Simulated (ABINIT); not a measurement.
## Band-structure run of TlBiSe2 (part 1 of 3)

- system: TlBiSe2 (4 atoms in the cell)
- method: Kohn-Sham DFT of a periodic cell, r2SCAN, JTH PAW PBE v2.0, no spin polarisation (ABINIT 10.8.3)

The structure derives from a Materials Project entry.

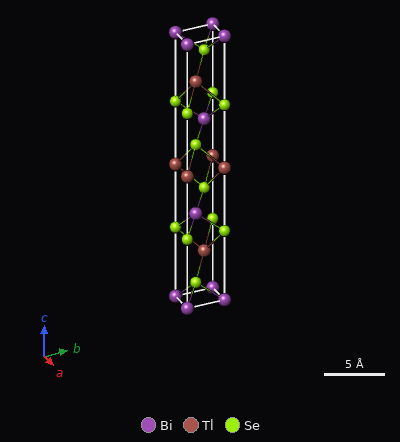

Fig. 1: The input geometry (ball-and-stick view of the cell 3 times as large as that of the calculation, set on its symmetry axes, seen slightly off an axis). An atom can appear more than once, as a periodic image. Near neighbours in the periodic cell (some may lie outside the picture): Bi has 6 Se at 2.97 Å; Tl has 6 Se at 3.28 Å; Se has 3 Bi at 2.97 Å and 3 Tl at 3.28 Å.

Input:
```
# Datasets: ground state, then fixed potential
ndtset 2

# Pseudopotentials
pp_dirpath "./"
pseudos "Bi.GGA_PBE-JTH.xml, Tl.GGA_PBE-JTH.xml, Se.GGA_PBE-JTH.xml"

# Structure
acell 3*1.0 Angstrom
rprim
     2.1411642013     1.2362017280     7.5849806900
    -2.1411642013     1.2362017280     7.5849806900
     0.0000000000    -2.4724034560     7.5849806900
ntypat 3
znucl 83 81 34
natom 4
typat 1 2 3 3
xred
     0.0000000000     0.0000000000     0.0000000000
     0.5000000000     0.5000000000     0.5000000000
     0.2611963700     0.2611963700     0.2611963700
     0.7388036300     0.7388036300     0.7388036300

# Plane-wave basis
ecut 26.0
pawecutdg 48.0

# Exchange and correlation
ixc -497498
usekden 1
pawxcdev 0

# Bands and occupations
occopt 3
tsmear 0.05 eV

# SCF cycle
nstep 100

# Output
iomode 3
prtwf 0
prteig 0
prtebands 0
enunit 1
prtden1 1
prtkden1 1

# Dataset 1
kptopt1 1
ngkpt1 7 7 7
nshiftk1 1
shiftk1 0.0 0.0 0.0
nband1 24
tolvrs1 1.0e-7

# Dataset 2: bands along G-L-B1
iscf2 -2
getden2 1
getkden2 1
nband2 30
nbdbuf2 4
tolwfr2 1.0e-11
kptopt2 -2
ndivsm2 5
prteig2 1
prtvol2 -3
kptbounds2
     0.0000000000     0.0000000000     0.0000000000
     0.5000000000     0.0000000000     0.0000000000
     0.5000000000     0.1843750321    -0.1843750321
```

Run on 4 threads of Intel Xeon (Sapphire Rapids), 32 GiB of memory available, shared host.

Launched with:
```bash
mpirun --bind-to none -np 4 abinit run.abi > log 2>&1
```

Output:
```
.Version 10.8.3 of ABINIT
 DATASET    1 : space group R-3 m (#166); Bravais hR (rhombohedral)
================================================================================
 Values of the parameters that define the memory need for DATASET  1.
     intxc =       0    ionmov =       0      iscf =      17    lmnmax =      18
     lnmax =       6     mgfft =      72  mpssoang =       3    mqgrid =    3001
     natom =       4  nloc_mem =       2    nspden =       1   nspinor =       1
    nsppol =       1      nsym =      12    n1xccc =       1    ntypat =       3
    occopt =       3   xclevel =       2
       mpw =        5172          nfft =      373248          nkpt =          44
Pmy_natom=         1
 PAW method is used; the additional fine FFT grid is defined by:
   mgfftf=        96    nfftf =    884736
================================================================================
================================================================================

 DATASET    2 : space group R-3 m (#166); Bravais hR (rhombohedral)
================================================================================
 Values of the parameters that define the memory need for DATASET  2.
     intxc =       0    ionmov =       0      iscf =      -2    lmnmax =      18
     lnmax =       6     mgfft =      72  mpssoang =       3    mqgrid =    3001
     natom =       4  nloc_mem =       2    nspden =       1   nspinor =       1
    nsppol =       1      nsym =      12    n1xccc =       1    ntypat =       3
    occopt =       3   xclevel =       2
       mpw =        5174          nfft =      373248          nkpt =          14
Pmy_natom=         1
 PAW method is used; the additional fine FFT grid is defined by:
   mgfftf=        96    nfftf =    884736
================================================================================
================================================================================

--------------------------------------------------------------------------------
------------- Echo of variables that govern the present computation ------------
--------------------------------------------------------------------------------
 -outvars: echo values of preprocessed input variables --------
            acell      1.8897261259E+00  1.8897261259E+00  1.8897261259E+00 Bohr
              amu      2.08980370E+02  2.04383300E+02  7.89600000E+01
             ecut      2.60000000E+01 Hartree
           enunit           1
           getden1          0
           getden2          1
          getkden1          0
          getkden2          1
             iscf1         17
             iscf2         -2
              ixc     -497498
           jdtset        1    2
           kptopt1          1
           kptopt2         -2
         kptrlatt        7    0    0      0    7    0      0    0    7
          kptrlen1     5.66469950E+01
          kptrlen2     3.00000000E+01
            natom           4
            nband1         24
            nband2         30
           nbdbuf1          0
           nbdbuf2          4
           ndtset           2
           ndivsm1          0
           ndivsm2          5
            ngfft          72      72      72
          ngfftdg          96      96      96
             nkpt1         44
             nkpt2         14
            nstep         100
             nsym          12
           ntypat           3
           occopt           3
        pawecutdg      4.80000000E+01 Hartree
         pawxcdev           0
        prtebands           0
           prteig1          0
           prteig2          1
          prtkden           1
           prtvol1          0
           prtvol2         -3
            prtwf           0
            rprim      2.1411642013E+00  1.2362017280E+00  7.5849806900E+00
                      -2.1411642013E+00  1.2362017280E+00  7.5849806900E+00
                       0.0000000000E+00 -2.4724034560E+00  7.5849806900E+00
           shiftk1     0.00000000E+00  0.00000000E+00  0.00000000E+00
           shiftk2     5.00000000E-01  5.00000000E-01  5.00000000E-01
          spgroup         166
           tolvrs1     1.00000000E-07
           tolvrs2     0.00000000E+00
           tolwfr1     0.00000000E+00
           tolwfr2     1.00000000E-11
           tsmear      1.83746611E-03 Hartree
            typat      1  2  3  3
          usekden           1
           useylm           1
           xangst      0.0000000000E+00  0.0000000000E+00  0.0000000000E+00
                       0.0000000000E+00  0.0000000000E+00  1.1377471035E+01
                      -1.5294099976E-16  5.8059437138E-17  5.9435082682E+00
                       3.6797600249E-17 -7.7804454638E-17  1.6811433802E+01
            xcart      0.0000000000E+00  0.0000000000E+00  0.0000000000E+00
                       0.0000000000E+00  0.0000000000E+00  2.1500304262E+01
                      -2.8901660297E-16  1.0971643522E-16  1.1231602854E+01
                       6.9537386562E-17 -1.4702911064E-16  3.1769005669E+01
             xred      0.0000000000E+00  0.0000000000E+00  0.0000000000E+00
                       5.0000000000E-01  5.0000000000E-01  5.0000000000E-01
                       2.6119637000E-01  2.6119637000E-01  2.6119637000E-01
                       7.3880363000E-01  7.3880363000E-01  7.3880363000E-01
            znucl       83.00000   81.00000   34.00000

================================================================================

 chkinp: Checking input parameters for consistency, jdtset=   1.

 chkinp: Checking input parameters for consistency, jdtset=   2.

================================================================================
== DATASET  1 ==================================================================

--- !DatasetInfo
iteration_state: {dtset: 1, }
dimensions: {natom: 4, nkpt: 44, mband: 24, nsppol: 1, nspinor: 1, nspden: 1, mpw: 5172, }
cutoff_energies: {ecut:  26.0, pawecutdg:  48.0, }
electrons: {nelect:   4.00000000E+01, charge:   0.00000000E+00, occopt:   3.00000000E+00, tsmear:   1.83746611E-03, }
meta: {optdriver: 0, ionmov: 0, optcell: 0, iscf: 17, paral_kgb: 0, }
...

 Real(R)+Recip(G) space primitive vectors, cartesian coordinates (Bohr,Bohr^-1):
 R(1)=  4.0462139  2.3360827 14.3335362  G(1)=  0.1235723  0.0713445  0.0232555
 R(2)= -4.0462139  2.3360827 14.3335362  G(2)= -0.1235723  0.0713445  0.0232555
 R(3)=  0.0000000 -4.6721654 14.3335362  G(3)=  0.0000000 -0.1426890  0.0232555
 Unit cell volume ucvol=  8.1290848E+02 bohr^3
 Angles (23,13,12)=  3.11371524E+01  3.11371524E+01  3.11371524E+01 degrees

 Coarse grid specifications (used for wave-functions):

 getcut: wavevector=  0.0000  0.0000  0.0000  ngfft=  72  72  72
         ecut(hartree)=     26.000   => boxcut(ratio)=   2.08080

 Fine grid specifications (used for densities):

 getcut: wavevector=  0.0000  0.0000  0.0000  ngfft=  96  96  96
         ecut(hartree)=     48.000   => boxcut(ratio)=   2.04178

--- Pseudopotential description ------------------------------------------------
- pspini: atom type   1  psp file is ./Bi.GGA_PBE-JTH.xml
 Pseudopotential format is: paw10
 basis_size (lnmax)=  6 (lmn_size= 18), orbitals=   0   0   1   1   2   2
 Spheres core radius: rc_sph= 2.41230754
 Shapefunction is BESSEL type: shapef(r,l)=aa(1,l)*jl(q(1,l)*r)+aa(2,l)*jl(q(2,l)*r)
 Radius for shape functions =  2.20555141
 Compensation charge density is not taken into account in XC energy/potential

- pspini: atom type   2  psp file is ./Tl.GGA_PBE-JTH.xml
 Pseudopotential format is: paw10
 basis_size (lnmax)=  6 (lmn_size= 18), orbitals=   0   0   1   1   2   2
 Spheres core radius: rc_sph= 2.41559714
 Shapefunction is BESSEL type: shapef(r,l)=aa(1,l)*jl(q(1,l)*r)+aa(2,l)*jl(q(2,l)*r)
 Radius for shape functions =  2.01775809
 Compensation charge density is not taken into account in XC energy/potential

- pspini: atom type   3  psp file is ./Se.GGA_PBE-JTH.xml
 Pseudopotential format is: paw10
 basis_size (lnmax)=  4 (lmn_size=  8), orbitals=   0   0   1   1
 Spheres core radius: rc_sph= 2.21132333
 Shapefunction is BESSEL type: shapef(r,l)=aa(1,l)*jl(q(1,l)*r)+aa(2,l)*jl(q(2,l)*r)
 Radius for shape functions =  2.00656599
 Compensation charge density is not taken into account in XC energy/potential

   4.52023405E+03                                ecore*ucvol(ha*bohr**3)
--------------------------------------------------------------------------------

================================================================================

--- !BeginCycle
iteration_state: {dtset: 1, }
solver: {iscf: 17, nstep: 100, nline: 4, wfoptalg: 10, }
tolerances: {tolvrs: 1.00E-07, }
...

     iter   Etot(hartree)      deltaE(h)  residm     nres2
 ETOT  1  -13.725331909656    -1.373E+01 2.876E+00 5.659E+01
 ETOT  2  -17.305741129995    -3.580E+00 4.853E-01 8.370E+01
 ETOT  3  -17.208296395734     9.744E-02 8.440E-02 2.436E+01
 ETOT  4  -17.190834578129     1.746E-02 3.265E-02 7.651E+00
 ETOT  5  -17.182559525207     8.275E-03 1.677E-02 6.485E-01
 ETOT  6  -17.183063953643    -5.044E-04 1.081E-02 3.816E-02
 ETOT  7  -17.183319687292    -2.557E-04 8.712E-03 3.356E-03
 ETOT  8  -17.183344327712    -2.464E-05 6.894E-03 4.444E-04
 ETOT  9  -17.183345995910    -1.668E-06 6.759E-03 1.150E-04
 ETOT 10  -17.183346134503    -1.386E-07 3.043E-03 3.685E-05
 ETOT 11  -17.183346218533    -8.403E-08 3.590E-03 5.008E-06
 ETOT 12  -17.183346220674    -2.141E-09 9.453E-04 7.931E-07
 ETOT 13  -17.183346222100    -1.427E-09 1.288E-03 1.424E-07
 ETOT 14  -17.183346222639    -5.384E-10 3.331E-04 3.277E-08

 At SCF step   14       nres2   =  3.28E-08 < tolvrs=  1.00E-07 =>converged.

Result for kinetic energy density :

--------------------------------------------------------------------------------
 Total kinetic energy density [Ha/Bohr^3]
)     Maximum=    2.1984E-01  at reduced coord.    0.7396    0.7396    0.7396
)     Minimum=    7.1701E-04  at reduced coord.    0.5000    0.5000    0.5000
   Integrated=    1.6458E+01
--------------------------------------------------------------------------------

 Cartesian components of stress tensor (hartree/bohr^3)
  sigma(1 1)=  8.76627642E-06  sigma(3 2)=  0.00000000E+00
  sigma(2 2)=  8.76627642E-06  sigma(3 1)=  0.00000000E+00
  sigma(3 3)=  4.08777700E-06  sigma(2 1)=  0.00000000E+00

--- !ResultsGS
iteration_state: {dtset: 1, }
comment   : Summary of ground state results
lattice_vectors:
- [  4.0462139,   2.3360827,  14.3335362, ]
- [ -4.0462139,   2.3360827,  14.3335362, ]
- [  0.0000000,  -4.6721654,  14.3335362, ]
lattice_lengths: [  15.07579,   15.07579,   15.07579, ]
lattice_angles: [ 31.137,  31.137,  31.137, ] # degrees, (23, 13, 12)
lattice_volume:   8.1290848E+02
convergence: {deltae: -5.384E-10, res2:  3.277E-08, residm:  3.331E-04, diffor: null, }
etotal    :  -1.71833462E+01
entropy   :   0.00000000E+00
fermie    :   1.23303660E-01
cartesian_stress_tensor: # hartree/bohr^3
- [  8.76627642E-06,   0.00000000E+00,   0.00000000E+00, ]
- [  0.00000000E+00,   8.76627642E-06,   0.00000000E+00, ]
- [  0.00000000E+00,   0.00000000E+00,   4.08777700E-06, ]
pressure_GPa:  -2.1203E-01
xred      :
- [  0.0000E+00,   0.0000E+00,   0.0000E+00, Bi]
- [  5.0000E-01,   5.0000E-01,   5.0000E-01, Tl]
- [  2.6120E-01,   2.6120E-01,   2.6120E-01, Se]
- [  7.3880E-01,   7.3880E-01,   7.3880E-01, Se]
cartesian_forces: # hartree/bohr
- [ -0.00000000E+00,  -0.00000000E+00,  -0.00000000E+00, ]
- [ -0.00000000E+00,  -0.00000000E+00,  -0.00000000E+00, ]
- [ -1.02889781E-19,  -3.59780446E-20,  -3.45758665E-04, ]
- [  1.02889781E-19,   3.59780446E-20,   3.45758665E-04, ]
force_length_stats: {min:   0.00000000E+00, max:   3.45758665E-04, mean:   1.72879333E-04, }
...

 Integrated electronic density in atomic spheres:
```

Time and hardware: the r2SCAN band structure behind this (4 atoms in its input) took 14 min on 4 MPI ranks of Intel Xeon Platinum 8488C (Sapphire Rapids). The machine was shared with other jobs, which can slow a run.
